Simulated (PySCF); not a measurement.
**CHF3 (trifluoromethane) at CCSD(T)/def2-SVPD**

Aim: the energy change on altering one bond length of CHF3 (trifluoromethane) at CCSD(T)/def2-SVPD, from 2 runs. 

The calculation is run with PySCF 2.14.0.

1 further run of the same task is left out (set aside as unsound or not needed).

**Experimental background.**

Trifluoromethane (CHF₃), free molecule: measured properties

The values refer to the CHF₃ molecule in the gas, except for one set of distances and angles taken in the dense fluid. The rotational constant perpendicular to the symmetry axis is 10348.74 MHz, from a compilation of rotational spectroscopy [11]. Reference works give the electric dipole moment as 1.651 D [10], 1.65 D [9] and 5.51 × 10⁻³⁰ C m [8], which are the same value within rounding.

For the geometry, an earlier gas-phase electron diffraction experiment, quoted in a later paper, gave C–F = 1.3284 ± 0.0031 Å, H–C = 1.091 ± 0.014 Å and an F–C–F angle of 108.58 ± 0.44° [6]. A compiled value of that angle is 108.6° [7].

The later paper itself combined neutron and hard X-ray diffraction on the fluid around its critical point, at tens of bar and between about 25 and 60 °C. It found C–F = 1.327 Å and H–C = 1.088 Å, with nonbonded distances of 2.153 Å for F···F and 1.995 Å for H···F [6]. Both bond lengths agree with the electron diffraction results within the uncertainties of the latter. The angles in the fluid, F–C–F = 108.4° and H–C–F = 111.0°, were not refined directly but derived from the maxima of the distance distributions [6]. The H–C–F angle is about half a degree wider than exact threefold symmetry would allow with that F–C–F angle, so the two are better not imposed together on a rigid model.

The compiled first ionisation energy is 13.86 eV [1]. X-ray photoelectron spectroscopy of the free molecule gives core-level binding energies of 299.1 ± 0.2 eV for C 1s, from work of 1970, and 694.1 ± 0.2 eV for F 1s [5]. The mean static polarisability, obtained from the dielectric constant, is 3.97 × 10⁻⁴⁰ C² m² J⁻¹ [8]; it includes the vibrational (atomic) contribution and is therefore larger than a purely electronic polarisability.

Two compiled standard enthalpies of formation of the gas, −697.51 kJ/mol [2] and −695.4 kJ/mol [4], differ by 2.1 kJ/mol. The CF₃ deformation ν₃ is listed at 697 cm⁻¹ [12], an old value but close to the modern one of roughly 700 cm⁻¹.

The remaining values are doubtful. An older compiled heat of formation, −164.5 kcal/mol [3], is some 7 to 9 kJ/mol less negative than the two above. The atomisation enthalpy from the same work, 444.6 kcal/mol [3], is tied to that heat of formation and is therefore likely to be about 2 kcal/mol too small. Zero-point energy, roughly 16 kcal/mol in this molecule, also lowers the atomisation enthalpy relative to a static electronic calculation. The C–F stretching mode ν₂ is listed at 1117 cm⁻¹ [12], an old value well below the modern one of roughly 1140 cm⁻¹, and is a poor reference for a computed frequency.

Sources

[1] a printed reference work, on gas-phase proton affinities and ionisation energies
[2] a printed reference work, on standard thermodynamic data of inorganic and organic substances
[3] a printed reference work, on atomization energies and formation heats of organic molecules
[4] a printed reference work, on standard thermodynamic properties of carbon compounds
[5] a printed reference work, on core-level binding energies of small gas molecules
[6] "The structure of fluid trifluoromethane and methylfluoride" (2000, arXiv:cond-mat/0006157)
[7] a printed reference work, on bond angles and electron pair repulsion in molecules
[8] a printed reference work, on molecular polarisabilities and hyperpolarisabilities of small molecules
[9] a printed reference work, on gas-phase electric dipole moments of small molecules
[10] a printed reference work, on electric dipole moments of small molecules
[11] a printed reference work, on rotational energy levels of symmetric rotor molecules
[12] a printed reference work, on photoelectron spectra of fluoromethanes and halogenated ethane

This is context; the session makes no direct comparison.

## (1) The molecule

CHF3: 5 atoms, total charge 0, spin state singlet. As SMILES, `FC(F)F`. The shape is that of a PBE0-D4/def2-TZVP optimisation.

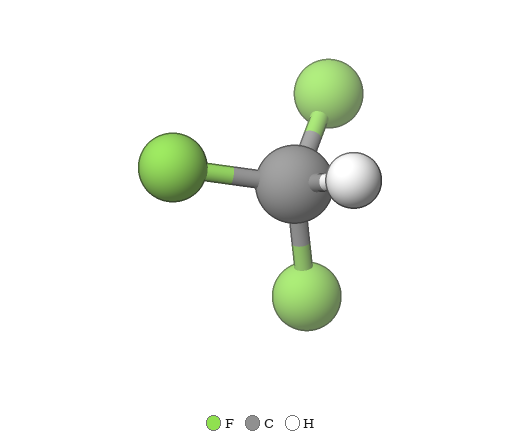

Viewed from a chosen angle; fluorine green, carbon grey, hydrogen white.

## (2) The energy at CCSD(T)/def2-SVPD

Contents of input.py:

```python
from pyscf import gto, scf, cc

mol = gto.M(
    atom=[
    ('F', (-0.668650, -0.329700, 1.079190)),
    ('C', (0.019500, 0.056360, 0.006820)),
    ('F', (1.047350, -0.773770, -0.157470)),
    ('F', (-0.772570, -0.035090, -1.059420)),
    ('H', (0.374370, 1.082210, 0.130870)),
],
    max_memory=1860,
    basis='def2-svpd',
    verbose=4,
    charge=0,
    spin=0,
)

hf = scf.RHF(mol)
hf.conv_tol = 1e-10
hf.kernel()
if not hf.converged:
    hf = hf.newton().run(hf.mo_coeff, hf.mo_occ)

mycc = cc.CCSD(hf, frozen=4)
mycc.kernel()
e_t = mycc.ccsd_t()
etot = mycc.e_tot + e_t
print('E = %.10f Eh' % etot)
```

Started as:

```console
$ OMP_NUM_THREADS=1 python input.py
```

What it wrote:

```text
PySCF version 2.14.0

[... 59 lines left out ...]
converged SCF energy = -336.522781776316
[... 12 lines left out ...]
Init t2, MP2 energy = -337.239579680812  E_corr(MP2) -0.716797904495414
[... 12 lines left out ...]
CCSD converged
[... 2 lines left out ...]
E = -337.2701211231 Eh
```

It took 68 s on 1 thread of Arm Neoverse V1, shared host; peak memory 0.64 GiB.

## (3) The distorted shape at the same level

Contents of calc.py:

```python
from pyscf import gto, cc

mol = gto.M(
    atom=[
    ('F', (-1.094483, -1.560688, 0.930334)),
    ('C', (-0.406333, -1.174628, -0.142036)),
    ('F', (0.621517, -2.004758, -0.306326)),
    ('F', (-1.198403, -1.266078, -1.208276)),
    ('H', (0.374370, 1.082210, 0.130870)),
],
    basis='def2-svpd',
    verbose=3,
    charge=0,
    spin=0,
    max_memory=1860,
)

hf = mol.RHF()
hf.conv_tol = 1e-10
hf.kernel()
if not hf.converged:
    hf = hf.newton().run(hf.mo_coeff, hf.mo_occ)

mycc = cc.CCSD(hf, frozen=4)
mycc.kernel()
e_t = mycc.ccsd_t()
e_tot = mycc.e_tot + e_t
print('Final energy', e_tot)
```

Started as:

```console
$ OMP_NUM_THREADS=1 python calc.py
```

What it wrote:

```text
converged SCF energy = -336.294264362271
E(CCSD) = -337.0822424360022  E_corr = -0.7879780737311187
CCSD(T) correction = -0.0305308234950259
Final energy -337.1127732594972
```

It took 74 s on 1 thread of Arm Neoverse V1, shared host; peak memory 0.66 GiB.

## (4) Results

Level: CCSD(T)/def2-SVPD, 4 core orbitals frozen.

| quantity | value |
| --- | --- |
| first shape: total energy | -337.27012 Eh |
| first shape: dipole moment (Hartree–Fock density) | 1.86 D |
| first shape: HOMO energy (Hartree–Fock orbitals) | -16.42 eV |
| first shape: LUMO energy (Hartree–Fock orbitals) | 2.54 eV |
| first shape: HOMO–LUMO gap (Hartree–Fock orbitals) | 18.96 eV |
| first shape: correlation energy (4 core orbitals frozen) | -747.3 mEh |
| first shape: (T) correction | -17.40 mEh |
| first shape: T1 diagnostic | 0.014 |
| distorted shape: total energy | -337.11277 Eh |
| distorted shape: dipole moment (Hartree–Fock density) | 0.94 D |
| distorted shape: HOMO energy (Hartree–Fock orbitals) | -10.74 eV |
| distorted shape: LUMO energy (Hartree–Fock orbitals) | -1.18 eV |
| distorted shape: HOMO–LUMO gap (Hartree–Fock orbitals) | 9.56 eV |
| distorted shape: correlation energy (4 core orbitals frozen) | -818.5 mEh |
| distorted shape: (T) correction | -30.53 mEh |
| distorted shape: T1 diagnostic | 0.019 |
| energy change with the C2–H5 bond stretched from 1.093 to 2.404 Å | 4.282 eV |

**Reading.** One bond (distorted shape) is far stretched, which a spin-restricted single reference describes badly; perturbation theory on it can break down and give far too much correlation. With the C2–H5 bond stretched from 1.093 to 2.404 Å the energy rises by 4.28 eV (413 kJ/mol). The first shape isn't relaxed at this level, so the change isn't measured from a minimum. A restricted reference can't describe the breaking bond well at this length. Mulliken charges (first shape) of the mean-field density run from -0.56 on F1 to +1.84 on C2; in a basis this large or diffuse they mean little. The triples (first shape) make up 2.3 % of the correlation energy. The triples (distorted shape) make up 3.7 % of the correlation energy.
